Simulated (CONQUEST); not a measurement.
## Pt: molecular dynamics (part 2 of 4)

The same run, continued: Pt (Fm-3m, 2 atoms in the cell); Kohn-Sham DFT of a periodic cell, LDA-GTH, PseudoDojo NC LDA, no spin polarisation (CONQUEST 1.3); 6×6×4 k-mesh, fermi-dirac of 0.027 eV. The structure derives from an entry of the Crystallography Open Database.

Geometry of the input (Å; fractional positions):
```
2.7731  0.0000  0.0000
0.0000  2.7731  0.0000
0.0000  0.0000  3.9218
Pt 0.0000  0.0000  0.0000
Pt 0.5000  0.5000  0.5000
```

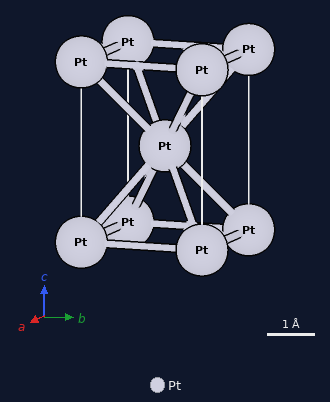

The structure as given in the input (ball-and-stick view of the cell of the calculation, seen slightly off an axis).

What the program printed, continued
```
    Screened ion int: energy:    -202.589923295327 Ha

      PulayMixSC: Starting Pulay mixing, A_up =  0.500 A_dn =  0.500
      PulayMixSC: Spin non-polarised calculation.
          Harris-Foulkes Energy            :      -261.336445436820725 Ha
          Free Energy (E-TS)               :      -261.336881288387872 Ha
      PulayMixSC: Pulay iteration     1 residual:              0.61730E-05
      PulayMixSC: reached SCF residual of  0.61730E-05 after      1 iterations
      | Number of electrons      =        36.000000
      | GS Energy as E-(1/2)TS   =      -261.336663362604270 Ha
      | Free Energy as E-TS      =      -261.336881288387872 Ha
      |* Harris-Foulkes energy   =      -261.336445436820725 Ha
      |* DFT total energy        =      -261.336445317128039 Ha

      force: Maximum force :        0.00907778(Ha/a0) on atom         1 in y direction
      force: Force Residual:        0.00910529 Ha/a0
      force: Total stress:          9.96850631     9.43994283     7.63096723 GPa
      force: Average pressure:     -9.01313879 GPa

      get_E_and_F: Change in energy during last step of electronic optimisation: -0.26134E+03
    integrate_pt: second call

    MD step:      6 KE:         0.00955887 Ha IntEnergy:        -261.33644544 Ha TotalEnergy:        -261.32688657 Ha
    Ionic temperature       :   1006.16542718 K
    Maximum force:               0.00907778 Ha/a0
    Force Residual:              0.00910529 Ha/a0
    Energy change:               0.00008189 Ha
    Conserved quantity H'   :   -261.32741836 Ha
    Components of conserved quantity
    Kinetic energy          :      0.00955887 Ha
    Potential energy        :   -261.33644544 Ha
    SVR energy              :     -0.00113928 Ha

      Simulation cell dimensions:     5.2405 a0 x     5.2405 a0 x     7.4111 a0

      Atomic coordinates (a0)
         Atom         X         Y         Z  Species
            1    0.0001    5.1994    0.0014        1
            2    2.6201    2.6613    3.7042        1
    get_T_and_KE: KE:     0.010166 Ha
    get_T_and_KE: T:   1070.110454 K
    get_P_and_stress:  P:    -8.033402 GPa
    get_P_and_stress: PV:     0.000000 Ha
    write_md_data: starting

    md_run: iteration     7
    integrate_pt: first call
    update_pos_and_box: starting

    Screened ion int: energy:    -202.589503287964 Ha

      PulayMixSC: Starting Pulay mixing, A_up =  0.500 A_dn =  0.500
      PulayMixSC: Spin non-polarised calculation.
          Harris-Foulkes Energy            :      -261.336343203936963 Ha
          Free Energy (E-TS)               :      -261.336779177808125 Ha
      PulayMixSC: Pulay iteration     1 residual:              0.70525E-05
      PulayMixSC: reached SCF residual of  0.70525E-05 after      1 iterations
      | Number of electrons      =        36.000000
      | GS Energy as E-(1/2)TS   =      -261.336561190872544 Ha
      | Free Energy as E-TS      =      -261.336779177808125 Ha
      |* Harris-Foulkes energy   =      -261.336343203936963 Ha
      |* DFT total energy        =      -261.336343064322932 Ha

      force: Maximum force :        0.01037574(Ha/a0) on atom         2 in y direction
      force: Force Residual:        0.01040949 Ha/a0
      force: Total stress:          9.97282220     9.31393640     7.53614366 GPa
      force: Average pressure:     -8.94096742 GPa

      get_E_and_F: Change in energy during last step of electronic optimisation: -0.26134E+03
    integrate_pt: second call

    MD step:      7 KE:         0.01003056 Ha IntEnergy:        -261.33634320 Ha TotalEnergy:        -261.32631265 Ha
    Ionic temperature       :   1055.81528510 K
    Maximum force:               0.01037574 Ha/a0
    Force Residual:              0.01040949 Ha/a0
    Energy change:               0.00010223 Ha
    Conserved quantity H'   :   -261.32745193 Ha
    Components of conserved quantity
    Kinetic energy          :      0.01003056 Ha
    Potential energy        :   -261.33634320 Ha
    SVR energy              :     -0.00129621 Ha

      Simulation cell dimensions:     5.2405 a0 x     5.2405 a0 x     7.4111 a0

      Atomic coordinates (a0)
         Atom         X         Y         Z  Species
            1    0.0001    5.1924    0.0016        1
            2    2.6201    2.6682    3.7039        1
    get_T_and_KE: KE:     0.010187 Ha
    get_T_and_KE: T:   1072.332722 K
    get_P_and_stress:  P:    -7.959197 GPa
    get_P_and_stress: PV:     0.000000 Ha
    write_md_data: starting

    md_run: iteration     8
    integrate_pt: first call
    update_pos_and_box: starting

    Screened ion int: energy:    -202.589017570085 Ha

      PulayMixSC: Starting Pulay mixing, A_up =  0.500 A_dn =  0.500
      PulayMixSC: Spin non-polarised calculation.
          Harris-Foulkes Energy            :      -261.336224346283643 Ha
          Free Energy (E-TS)               :      -261.336661536906604 Ha
      PulayMixSC: Pulay iteration     1 residual:              0.76450E-05
      PulayMixSC: reached SCF residual of  0.76450E-05 after      1 iterations
      | Number of electrons      =        36.000000
      | GS Energy as E-(1/2)TS   =      -261.336442941595124 Ha
      | Free Energy as E-TS      =      -261.336661536906604 Ha
      |* Harris-Foulkes energy   =      -261.336224346283643 Ha
      |* DFT total energy        =      -261.336224202113442 Ha

      force: Maximum force :        0.01149188(Ha/a0) on atom         1 in y direction
      force: Force Residual:        0.01152839 Ha/a0
      force: Total stress:          9.98643041     9.25686172     7.41444902 GPa
      force: Average pressure:     -8.88591372 GPa

      get_E_and_F: Change in energy during last step of electronic optimisation: -0.26134E+03
    integrate_pt: second call

    MD step:      8 KE:         0.01003472 Ha IntEnergy:        -261.33622435 Ha TotalEnergy:        -261.32618963 Ha
    Ionic temperature       :   1056.25338528 K
    Maximum force:               0.01149188 Ha/a0
    Force Residual:              0.01152839 Ha/a0
    Energy change:               0.00011886 Ha
    Conserved quantity H'   :   -261.32748583 Ha
    Components of conserved quantity
    Kinetic energy          :      0.01003472 Ha
    Potential energy        :   -261.33622435 Ha
    SVR energy              :     -0.00255178 Ha

      Simulation cell dimensions:     5.2405 a0 x     5.2405 a0 x     7.4111 a0

      Atomic coordinates (a0)
         Atom         X         Y         Z  Species
            1    0.0001    5.1855    0.0019        1
            2    2.6201    2.6752    3.7037        1
    get_T_and_KE: KE:     0.011290 Ha
    get_T_and_KE: T:   1188.415357 K
    get_P_and_stress:  P:    -7.797864 GPa
    get_P_and_stress: PV:     0.000000 Ha
    write_md_data: starting

    md_run: iteration     9
    integrate_pt: first call
    update_pos_and_box: starting

    Screened ion int: energy:    -202.588435733448 Ha

      PulayMixSC: Starting Pulay mixing, A_up =  0.500 A_dn =  0.500
      PulayMixSC: Spin non-polarised calculation.
          Harris-Foulkes Energy            :      -261.336080549692383 Ha
          Free Energy (E-TS)               :      -261.336519772182271 Ha
      PulayMixSC: Pulay iteration     1 residual:              0.89734E-05
      PulayMixSC: reached SCF residual of  0.89734E-05 after      1 iterations
      | Number of electrons      =        36.000000
      | GS Energy as E-(1/2)TS   =      -261.336300160937299 Ha
      | Free Energy as E-TS      =      -261.336519772182271 Ha
      |* Harris-Foulkes energy   =      -261.336080549692383 Ha
      |* DFT total energy        =      -261.336080364681379 Ha

      force: Maximum force :        0.01291618(Ha/a0) on atom         2 in y direction
      force: Force Residual:        0.01296081 Ha/a0
      force: Total stress:          9.96355379     9.03912352     7.22817021 GPa
      force: Average pressure:     -8.74361584 GPa

      get_E_and_F: Change in energy during last step of electronic optimisation: -0.26134E+03
    integrate_pt: second call

    MD step:      9 KE:         0.01111084 Ha IntEnergy:        -261.33608055 Ha TotalEnergy:        -261.32496971 Ha
    Ionic temperature       :   1169.52536738 K
    Maximum force:               0.01291618 Ha/a0
    Force Residual:              0.01296081 Ha/a0
    Energy change:               0.00014380 Ha
    Conserved quantity H'   :   -261.32752150 Ha
    Components of conserved quantity
    Kinetic energy          :      0.01111084 Ha
    Potential energy        :   -261.33608055 Ha
    SVR energy              :     -0.00299429 Ha

      Simulation cell dimensions:     5.2405 a0 x     5.2405 a0 x     7.4111 a0

      Atomic coordinates (a0)
         Atom         X         Y         Z  Species
            1    0.0002    5.1781    0.0021        1
            2    2.6201    2.6825    3.7035        1
    get_T_and_KE: KE:     0.011553 Ha
    get_T_and_KE: T:   1216.103294 K
    get_P_and_stress:  P:    -7.630216 GPa
    get_P_and_stress: PV:     0.000000 Ha
    write_md_data: starting

    md_run: iteration    10
    integrate_pt: first call
    update_pos_and_box: starting

    Screened ion int: energy:    -202.587773943660 Ha

      PulayMixSC: Starting Pulay mixing, A_up =  0.500 A_dn =  0.500
      PulayMixSC: Spin non-polarised calculation.
          Harris-Foulkes Energy            :      -261.335916088556814 Ha
          Free Energy (E-TS)               :      -261.336357789542149 Ha
      PulayMixSC: Pulay iteration     1 residual:              0.10456E-04
          Harris-Foulkes Energy            :      -261.335916230549628 Ha
          Free Energy (E-TS)               :      -261.336358108967943 Ha
      PulayMixSC: Pulay iteration     2 residual:              0.10356E-04
          Harris-Foulkes Energy            :      -261.335916064228627 Ha
          Free Energy (E-TS)               :      -261.336357955870199 Ha
      PulayMixSC: Pulay iteration     3 residual:              0.76300E-05
      PulayMixSC: Reached SCF tolerance of  0.76300E-05 after      3 iterations
      | Number of electrons      =        36.000012
      | GS Energy as E-(1/2)TS   =      -261.336137010049413 Ha
      | Free Energy as E-TS      =      -261.336357955870199 Ha
      |* Harris-Foulkes energy   =      -261.335916064228627 Ha
      |* DFT total energy        =      -261.335915475092463 Ha

      force: Maximum force :        0.01218314(Ha/a0) on atom         1 in y direction
      force: Force Residual:        0.01222257 Ha/a0
      force: Total stress:          9.72024749     9.43349556     6.92171311 GPa
      force: Average pressure:     -8.69181872 GPa

      get_E_and_F: Change in energy during last step of electronic optimisation:  0.16632E-06
    integrate_pt: second call

    MD step:     10 KE:         0.01136668 Ha IntEnergy:        -261.33591606 Ha TotalEnergy:        -261.32454939 Ha
    Ionic temperature       :   1196.45492299 K
    Maximum force:               0.01218314 Ha/a0
    Force Residual:              0.01222257 Ha/a0
    Energy change:               0.00016449 Ha
    Conserved quantity H'   :   -261.32754368 Ha
    Components of conserved quantity
    Kinetic energy          :      0.01136668 Ha
    Potential energy        :   -261.33591606 Ha
    SVR energy              :     -0.00285522 Ha

      Simulation cell dimensions:     5.2405 a0 x     5.2405 a0 x     7.4111 a0

      Atomic coordinates (a0)
         Atom         X         Y         Z  Species
            1    0.0002    5.1707    0.0023        1
            2    2.6200    2.6900    3.7032        1
    get_T_and_KE: KE:     0.011228 Ha
    get_T_and_KE: T:   1181.816432 K
    get_P_and_stress:  P:    -7.609810 GPa
    get_P_and_stress: PV:     0.000000 Ha
    write_md_data: starting

    md_run: iteration    11
    integrate_pt: first call
    update_pos_and_box: starting

    Screened ion int: energy:    -202.587049286829 Ha

      PulayMixSC: Starting Pulay mixing, A_up =  0.500 A_dn =  0.500
      PulayMixSC: Spin non-polarised calculation.
          Harris-Foulkes Energy            :      -261.335740208549055 Ha
          Free Energy (E-TS)               :      -261.336184438888097 Ha
      PulayMixSC: Pulay iteration     1 residual:              0.44385E-04
          Harris-Foulkes Energy            :      -261.335754286458894 Ha
          Free Energy (E-TS)               :      -261.336199574936018 Ha
      PulayMixSC: Pulay iteration     2 residual:              0.10521E-03
          Harris-Foulkes Energy            :      -261.335737040398044 Ha
          Free Energy (E-TS)               :      -261.336181509213077 Ha
      PulayMixSC: Pulay iteration     3 residual:              0.38754E-05
      PulayMixSC: Reached SCF tolerance of  0.38754E-05 after      3 iterations
      | Number of electrons      =        36.000012
      | GS Energy as E-(1/2)TS   =      -261.335959274805532 Ha
      | Free Energy as E-TS      =      -261.336181509213077 Ha
      |* Harris-Foulkes energy   =      -261.335737040398044 Ha
      |* DFT total energy        =      -261.335736996451089 Ha

      force: Maximum force :        0.01351290(Ha/a0) on atom         2 in y direction
      force: Force Residual:        0.01355333 Ha/a0
      force: Total stress:          9.69529624     9.33991221     6.75553348 GPa
      force: Average pressure:     -8.59691398 GPa

      get_E_and_F: Change in energy during last step of electronic optimisation:  0.17246E-04
    integrate_pt: second call

    MD step:     11 KE:         0.01103927 Ha IntEnergy:        -261.33573704 Ha TotalEnergy:        -261.32469777 Ha
    Ionic temperature       :   1161.99202671 K
    Maximum force:               0.01351290 Ha/a0
    Force Residual:              0.01355333 Ha/a0
    Energy change:               0.00017902 Ha
    Conserved quantity H'   :   -261.32755299 Ha
    Components of conserved quantity
    Kinetic energy          :      0.01103927 Ha
    Potential energy        :   -261.33573704 Ha
    SVR energy              :     -0.00391362 Ha

      Simulation cell dimensions:     5.2405 a0 x     5.2405 a0 x     7.4111 a0

      Atomic coordinates (a0)
         Atom         X         Y         Z  Species
            1    0.0002    5.1634    0.0026        1
            2    2.6200    2.6973    3.7030        1
    get_T_and_KE: KE:     0.012098 Ha
    get_T_and_KE: T:   1273.399147 K
    get_P_and_stress:  P:    -7.431057 GPa
    get_P_and_stress: PV:     0.000000 Ha
    write_md_data: starting

    md_run: iteration    12
    integrate_pt: first call
    update_pos_and_box: starting

    Screened ion int: energy:    -202.586221752031 Ha

      PulayMixSC: Starting Pulay mixing, A_up =  0.500 A_dn =  0.500
      PulayMixSC: Spin non-polarised calculation.
          Harris-Foulkes Energy            :      -261.335536207452492 Ha
          Free Energy (E-TS)               :      -261.335982849829634 Ha
      PulayMixSC: Pulay iteration     1 residual:              0.15840E-04
          Harris-Foulkes Energy            :      -261.335536073107278 Ha
          Free Energy (E-TS)               :      -261.335983219582545 Ha
      PulayMixSC: Pulay iteration     2 residual:              0.21321E-04
          Harris-Foulkes Energy            :      -261.335535562594714 Ha
          Free Energy (E-TS)               :      -261.335982718158903 Ha
      PulayMixSC: Pulay iteration     3 residual:              0.83185E-05
      PulayMixSC: Reached SCF tolerance of  0.83185E-05 after      3 iterations
      | Number of electrons      =        36.000015
      | GS Energy as E-(1/2)TS   =      -261.335759140376808 Ha
      | Free Energy as E-TS      =      -261.335982718158903 Ha
      |* Harris-Foulkes energy   =      -261.335535562594714 Ha
      |* DFT total energy        =      -261.335534924571334 Ha

      force: Maximum force :        0.01457909(Ha/a0) on atom         1 in y direction
      force: Force Residual:        0.01462345 Ha/a0
      force: Total stress:          9.58008819     9.28288817     6.57147603 GPa
      force: Average pressure:     -8.47815080 GPa

      get_E_and_F: Change in energy during last step of electronic optimisation:  0.51051E-06
    integrate_pt: second call

    MD step:     12 KE:         0.01188400 Ha IntEnergy:        -261.33553556 Ha TotalEnergy:        -261.32365156 Ha
    Ionic temperature       :   1250.90878897 K
    Maximum force:               0.01457909 Ha/a0
    Force Residual:              0.01462345 Ha/a0
    Energy change:               0.00020148 Ha
    Conserved quantity H'   :   -261.32756518 Ha
    Components of conserved quantity
    Kinetic energy          :      0.01188400 Ha
    Potential energy        :   -261.33553556 Ha
    SVR energy              :     -0.00382763 Ha

      Simulation cell dimensions:     5.2405 a0 x     5.2405 a0 x     7.4111 a0

      Atomic coordinates (a0)
         Atom         X         Y         Z  Species
            1    0.0002    5.1558    0.0028        1
            2    2.6200    2.7049    3.7028        1
    get_T_and_KE: KE:     0.011798 Ha
    get_T_and_KE: T:   1241.857964 K
    get_P_and_stress:  P:    -7.341172 GPa
    get_P_and_stress: PV:     0.000000 Ha
    write_md_data: starting

    md_run: iteration    13
    integrate_pt: first call
    update_pos_and_box: starting

    Screened ion int: energy:    -202.585329636502 Ha
```

Command: `Conquest`.
